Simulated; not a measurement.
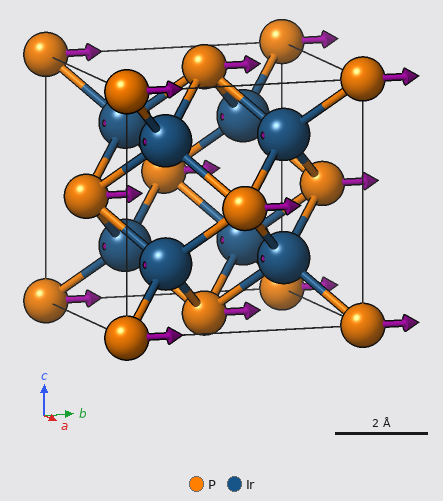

One vibrational mode of solid PIr₂ at 0.98 times its rest volume at the zone centre. The purple arrows give the relative displacements of the atoms. The picture is a ball-and-stick view of the conventional cell (4 times the calculation's cell), seen slightly off an axis. Lengths and directions refer to the drawn axes.

These are results of an electronic-structure code, DFT LDA, scalar-relativistic, plane waves, PAW, not measurements. Settings: plane-wave cutoff 420 eV; k-point mesh 14 × 14 × 14; occupations fermi dirac; smearing width 0.15 eV; no spin polarisation.

The frequencies depend somewhat on the k-mesh and the smearing.

Q: Describe the mode and give its frequency.

A: This is the T₁u mode (triply degenerate; one member of the set is drawn) at 351 cm⁻¹, the highest optical level, infrared-active by symmetry. The P sublattice moves against the Ir sublattice, along b; the kinetic energy is shared as P 93 %, Ir 7 %. In this calculation the crystal has no gap, so free carriers would screen its infrared response.

Time and hardware: the LDA phonon run behind this took 2 min (wall time) on one thread of Arm Neoverse N1, with a peak memory of 0.93 GiB. Command: `dft run input.yaml --threads 1 --pin off --max-ram 3072MiB --backend cpu --events-out ev --progress --plain --runs-dir out`. The host was shared with other jobs. The program was a development build.
